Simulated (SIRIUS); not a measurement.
**A series of single points on Co**

System: Co (P6₃/mmc, 2 atoms in the cell).
Method: Kohn-Sham DFT of a periodic cell, PBEsol, dojo-sr-pbesol-0.4.1-standard, spin-polarised (SIRIUS 7.12.0).

The 7 runs differ only in the geometry, by an even scaling of the cell at fixed fractional positions. The structure derives from a Materials Project entry.

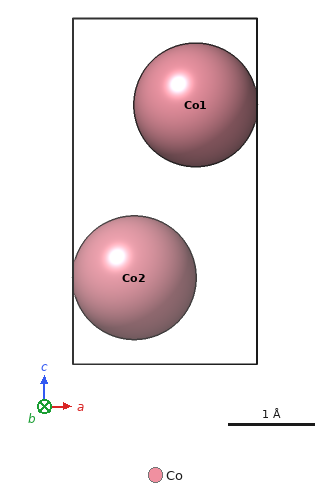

Figure 1. The structure of run 4 (spheres-only view of the cell of the calculation, along the b axis; atoms are numbered from 1 in the order of the input). An atom can appear more than once, as a periodic image.

## Input of run 4
```
{
  "control": {
    "processing_unit": "cpu",
    "verbosity": 2,
    "num_bands_to_print": 26,
    "print_forces": true,
    "print_stress": true
  },
  "parameters": {
    "electronic_structure_method": "pseudopotential",
    "xc_functionals": ["XC_GGA_X_PBE_SOL", "XC_GGA_C_PBE_SOL"],
    "gk_cutoff": 9.8,
    "pw_cutoff": 19.6,
    "ngridk": [12, 12, 7],
    "shiftk": [0, 0, 0],
    "smearing": "fermi_dirac",
    "smearing_width": 0.0018374661,
    "num_bands": 26,
    "num_mag_dims": 1,
    "num_dft_iter": 100,
    "energy_tol": 1e-08,
    "density_tol": 1e-06
  },
  "iterative_solver": {
    "type": "davidson",
    "min_tolerance": 1e-10
  },
  "mixer": {
    "type": "anderson",
    "beta": 0.5,
    "max_history": 8
  },
  "settings": {
    "tol_ne": 1e-10,
    "pseudo_grid_cutoff": 6.5,
    "smooth_initial_mag": true
  },
  "unit_cell": {
    "lattice_vectors": [
      [1.0, 0.0, 0.0],
      [-0.5, 0.866025403775, 0.0],
      [0.0, 0.0, 1.626676471465]
    ],
    "lattice_vectors_scale": 4.6714027971,
    "atom_coordinate_units": "lattice",
    "atom_types": ["Co"],
    "atom_files": {
      "Co": "Co.json"
    },
    "atoms": {
      "Co": [
        [0.6666666667, 0.3333333333, 0.75, 0.0, 0.0, 2.0],
        [0.3333333333, 0.6666666667, 0.25, 0.0, 0.0, 2.0]
      ]
    }
  }
}
```

Command:
```bash
upf_to_json Co.upf
OMP_NUM_THREADS=4 sirius.scf --input=sirius.json --output=out.json --task=0
```

Lattice vectors (Å) and fractional positions of run 4:
```
   2.472000    0.000000    0.000000
  -1.236000    2.140815    0.000000
   0.000000    0.000000    4.021144
Co  0.666667  0.333333  0.750000
Co  0.333333  0.666667  0.250000
```

Run 5 has the same physical settings and fractional positions; its lattice vectors (Å) are:
```
   2.488371    0.000000    0.000000
  -1.244186    2.154993    0.000000
   0.000000    0.000000    4.047775
```

## Results, with one run withheld

| run | volume per atom (Å³) | free energy per atom, from the lowest run given (meV) | pressure (GPa) |
| --- | --- | --- | --- |
| 1 | 10.002 | 9.82 | 9.04 |
| 2 | 10.215 | 1.47 | 3.51 |
| 3 | 10.427 | 0.00 | −1.37 |
| 4 | 10.640 | 4.69 | −5.77 |
| 5 | 10.853 | ? | ? |
| 6 | 11.066 | 30.14 | −13.27 |
| 7 | 11.279 | 49.82 | −16.46 |

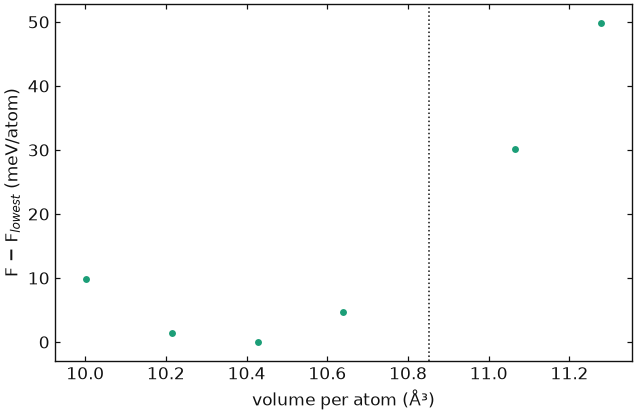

Figure 2. Free energy per atom of the runs given; the dotted line marks run 5.

Estimate the energy of run 5 from the others.

A cubic polynomial in V^(−2/3) (the Birch–Murnaghan form), fitted to the 6 runs given, misses them by under 0.01 meV per atom. With x = V^(−2/3) − 0.20738 Å⁻², it reads F = 3.0358 − 2235 x + 3.8111e+05 x² + 2.6844e+05 x³ (meV per atom). At run 5 it gives 14.93 meV per atom, and the run itself gives 14.93. The slope of the fit gives a pressure −dF/dV of −9.64 GPa there, and the run prints −9.73 GPa. The two needn't agree exactly: the fit is approximate, and the printed stress carries an error of its own. The fit has its minimum at 10.369 Å³ per atom, where V d²F/dV² gives 233 GPa. Cell shape and fractional positions are held, so this is the stiffness under even scaling; the relaxed bulk modulus wasn't computed.

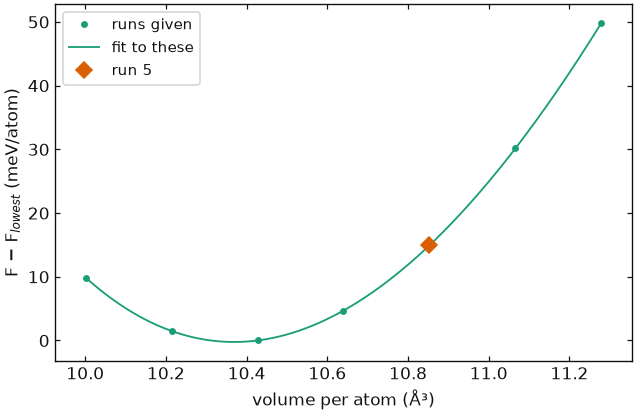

Figure 3. The fit and the withheld run.

## Some lines of the output (run 5)
```
[...]
[find] Total energy                   :    -305.65605216 (Ha),    -611.31210432 (Ry)
[find] Free energy (E-TS)             :    -305.65663288 (Ha),    -611.31326576 (Ry)
[find] Efermi                         :       0.69820755
[find] Total energy                   :    -305.65605225 (Ha),    -611.31210450 (Ry)
[find] Free energy (E-TS)             :    -305.65663290 (Ha),    -611.31326581 (Ry)
[find] Efermi                         :       0.69823450
[find] Total energy                   :    -305.65605225 (Ha),    -611.31210451 (Ry)
[find] Efermi                         :       0.69822703
[find] Total energy                   :    -305.65605224 (Ha),    -611.31210449 (Ry)
[find] Free energy (E-TS)             :    -305.65663291 (Ha),    -611.31326581 (Ry)
[find] Efermi                         :       0.69822837
[find] Total energy                   :    -305.65605224 (Ha),    -611.31210448 (Ry)
[find] Efermi                         :       0.69822796
[find] Efermi                         :       0.69822805
```

Timing: 7 timed runs behind this (PBEsol single point; inputs of 2 atoms) took 56 to 72 s of wall time each (median 59 s), on 4 threads of Intel Xeon Platinum 8175M (Skylake/Cascade Lake). The hosts were shared with other jobs.
